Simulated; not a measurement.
# Energy of TaSi$_{2}$ along a strain of the cell

System: TaSi$_{2}$ (P6₄22, 9 atoms in the cell).
Method: DFT PBEsol, scalar-relativistic, plane waves, PAW, no spin polarisation.

The 5 runs differ only in the geometry, by a strain of the cell at fixed fractional positions. Against run 3, the strain is εzz = η. The structure derives from an entry of the Crystallography Open Database.

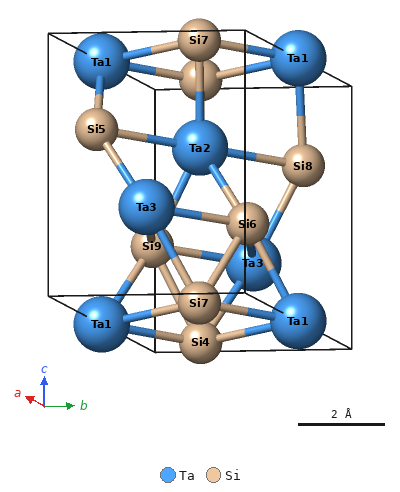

Figure 1. The structure of run 3 (ball-and-stick view of the cell of the calculation, seen at an oblique angle; atoms are numbered from 1 in the order of the input). An atom can appear more than once, as a periodic image.

### Input of run 3
```yaml
crystal:
  lattice:
    - [4.6181605319, 0.0, 0.0]
    - [-2.3090802659, 3.9994443394, 0.0]
    - [0.0, 0.0, 6.5561430408]
  atoms:
    - { symbol: Ta, position: [0.5, 0.0, 0.0] }
    - { symbol: Ta, position: [0.5, 0.5, 0.6666666667] }
    - { symbol: Ta, position: [0.0, 0.5, 0.3333333333] }
    - { symbol: Si, position: [0.1592827538, 0.3185655077, 0.0] }
    - { symbol: Si, position: [0.8407172462, 0.1592827538, 0.6666666667] }
    - { symbol: Si, position: [0.6814344923, 0.8407172462, 0.3333333333] }
    - { symbol: Si, position: [0.8407172462, 0.6814344923, 0.0] }
    - { symbol: Si, position: [0.1592827538, 0.8407172462, 0.6666666667] }
    - { symbol: Si, position: [0.3185655077, 0.1592827538, 0.3333333333] }
basis:
  ecutwfc: 420
kpoints:
  mp_grid: { grid: [12, 12, 6] }
hamiltonian:
  xc: pbesol
scf:
  occupations: { method: gaussian, width: 0.15 }
output:
  forces: true
  stress: true
  eigenvalues: true
```

Command:
```bash
dft run input.yaml --threads 2 --pin off --max-ram 5120MiB --backend cpu --events-out ev --progress --plain --runs-dir out
```

Run 4 differs from it as follows:
```diff
-    - [0.0, 0.0, 6.5561430408]
+    - [0.0, 0.0, 6.6544851864]
```

### Results, with one run withheld

```csv
run,strain parameter η (%),"free energy per atom, from the lowest run given (meV)",pressure (GPa)
1,−3.0000,38.51,21.95
2,−1.5000,13.60,17.31
3,0.0000,0.00,13.14
4,1.5000,?,?
5,3.0000,1.17,6.10
```

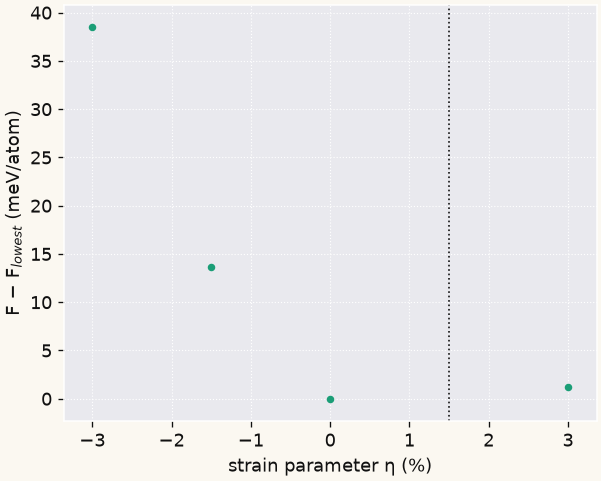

Figure 2. Free energy per atom of the runs given; the dotted line marks run 4.

What should run 4 give?

A quadratic polynomial in the coordinate, fitted to the 4 runs given, misses them by at most 0.40 meV per atom. With x = η + 0.3750, it reads F = 2.3318 − 7.864 x + 2.2325 x² (meV per atom). At run 4 it gives −4.56 meV per atom, and the run itself gives −3.70. The fit has its minimum at η = 1.3863 %. The fit misses that run by 0.86 meV per atom.

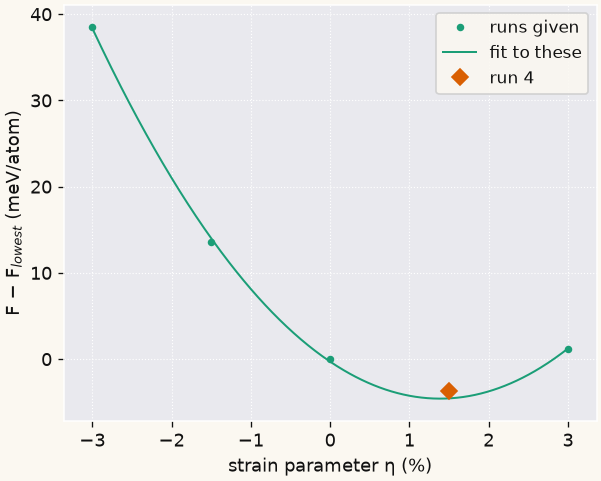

Figure 3. The fit and the withheld run.

### Output, shortened to warnings, some set-up lines, iterations and results (run 4)
```
Basis set: ecut = 420 eV, 2405 PW (Γ), exchange–correlation on 64×64×90 points (8 copies of the dense FFT grid, shifted against one another)
Symmetry: 12 space group operations
k-points: 76 of 864 (time reversal used)
Initial density: superposition of atomic densities (neutral atoms: chi_scale 0, normalization atom), corrected by the library's trained network
[...]
SCF iter   1: F=—  HF=-33153.388489 eV  |F-HF|=—  |Δ(HF+E_count)|=         —  Δρ=5.13e-3  dr2=3.14e-2  ethr=1.77e-3  ⟨swp⟩=7.0  Hψ=14562  notcnv=0
SCF iter   2: F=—  HF=-33153.384150 eV  |F-HF|=—  |Δ(HF+E_count)|=   4.34e-3  Δρ=2.69e-3  dr2=5.46e-3  ethr=4.98e-5  ⟨swp⟩=2.0  Hψ=4116  notcnv=0
SCF iter   3: F=—  HF=-33153.383779 eV  |F-HF|=—  |Δ(HF+E_count)|=   3.71e-4  Δρ=6.31e-4  dr2=3.11e-4  ethr=8.66e-6  ⟨swp⟩=2.2  Hψ=3702  notcnv=0
SCF iter   4: F=—  HF=-33153.383751 eV  |F-HF|=—  |Δ(HF+E_count)|=   2.80e-5  Δρ=7.22e-5  dr2=5.05e-6  ethr=4.94e-7  ⟨swp⟩=2.1  Hψ=4029  notcnv=0
SCF iter   5: F=—  HF=-33153.383904 eV  |F-HF|=—  |Δ(HF+E_count)|=   1.53e-4  Δρ=9.24e-6  dr2=9.37e-8  ethr=1.59e-10  ⟨swp⟩=9.1  Hψ=16143  notcnv=0
SCF iter   6: F=-33153.383904 eV  HF=-33153.383904 eV  |F-HF|=1.11e-9  |Δ(HF+E_count)|=   1.75e-8  Δρ=1.30e-6  dr2=2.24e-9  ethr=1.49e-10  ⟨swp⟩=2.7  Hψ=10395  notcnv=0
SCF 1 converged in 6 iterations: F = -33153.383904 eV  dr2 = 2.24e-9
SCF converged after 6 iterations
Free energy (F): -33153.383904 eV
Harris-Foulkes:  -33153.383904 eV  (|F-HF|=1.11e-9)
Internal energy: -33153.339091 eV  (E = F + TS)
E sigma→0 (E₀):  -33153.361497 eV
Entropy (-TS):   -0.044813 eV (-4.979 meV/atom)
Fermi energy:    16.082867 eV
--- Per-component energies (eV) ---
  E_band       = -199.565293
  E_kinetic    = 1377.829114
  E_local      = -2239.927782  (includes V_loc(G=0)·N_el)
  E_nonlocal   = 208.304337
  E_hartree    = 867.972818
  E_xc         = -997.575172
  E_vxc        = -916.618790  (∫ρ·V_xc dr)
  E_paw        = -27814.208750  (= ΣΔE_a)
  E_vpaw       = -365.097040  (= ΣTr[D̂ρ^β])
  E_aug_tail   = 0.000433  (compensation charges beyond the density's cutoff)
  E_ewald      = -4556.564392
  E_core_change = 0.830303  (= ΣΔE_core)
  E_smearing   = -0.044813  (= −TS)
  E_closure    = 0.000000  (closes the sum)
  Σ components = -33153.383904   (vs F -33153.383904, Δ=0.00e0)
--- Forces (eV/Å), atoms counted from 1 ---
  atom   1  Ta     0.00000000     0.00000000     0.00000000
  atom   2  Ta    -0.00000000     0.00000000     0.00000000
  atom   3  Ta     0.00000000     0.00000000     0.00000000
  atom   4  Si     0.00000000     0.19304261    -0.00000000
  atom   5  Si    -0.16717980     0.09652130    -0.00000000
  atom   6  Si    -0.16717980    -0.09652130    -0.00000000
  atom   7  Si    -0.00000000    -0.19304261    -0.00000000
  atom   8  Si     0.16717980    -0.09652130    -0.00000000
  atom   9  Si     0.16717980     0.09652130    -0.00000000
  max |Σ_I F_I| component: 2.66e-16 eV/Å
--- Stress (GPa, compression-positive) ---
       14.436869      -0.000000       0.000000
        0.000000      14.436869       0.000000
        0.000000       0.000000      -0.626553
  P = ⅓ Tr σ = 9.4157 GPa (94.157 kbar)
```

Notes: Spin–orbit coupling is left out, which matters for Ta.

Run times: 5 timed runs behind this (PBEsol single point; inputs of 9 atoms) needed 17 to 19 s of wall time each (median 17 s), on 2 threads of Arm Neoverse V2. The hosts were shared, and the program was a development build.
